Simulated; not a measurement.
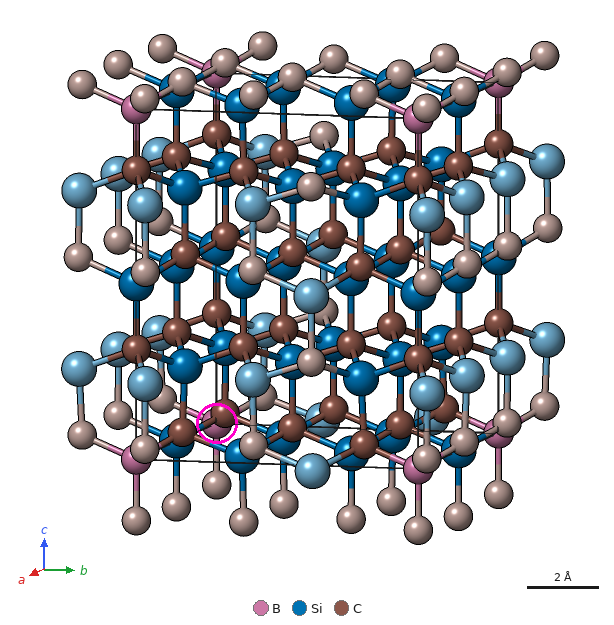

Ball-and-stick representation of a periodic structure, projected slightly off an axis. Thin lines show the cell (the run's own, in a reduced setting), with boundary atoms drawn in all their periodic places. Bonded atoms from the next cells complete the picture, in fainter colours.

The box has a = 6.15 Å, b = 8.14 Å, c = 10.10 Å, α = 90.00°, β = 90.00°, γ = 100.89°.

The composition is Si₂₃BC₂₄.

> Give the coordination environment of Si.

Four C in a tetrahedral arrangement at about 1.9 Å.

> Does the bonding give isolated units, chains, sheets or a framework?

The bonds build a three-dimensional framework.

Starting structure: a structure as deposited in the Crystallography Open Database, repeated into a supercell with a point defect put in. The atoms were relaxed in a fixed cell with DFT, PBE, plane-wave PAW, scalar-relativistic.

Run time: the run behind this (48 atoms in its input) took 11 min of wall time on one thread of Arm Neoverse V1, with a peak memory of 1.4 GiB. The host was shared, and the program was a development build.
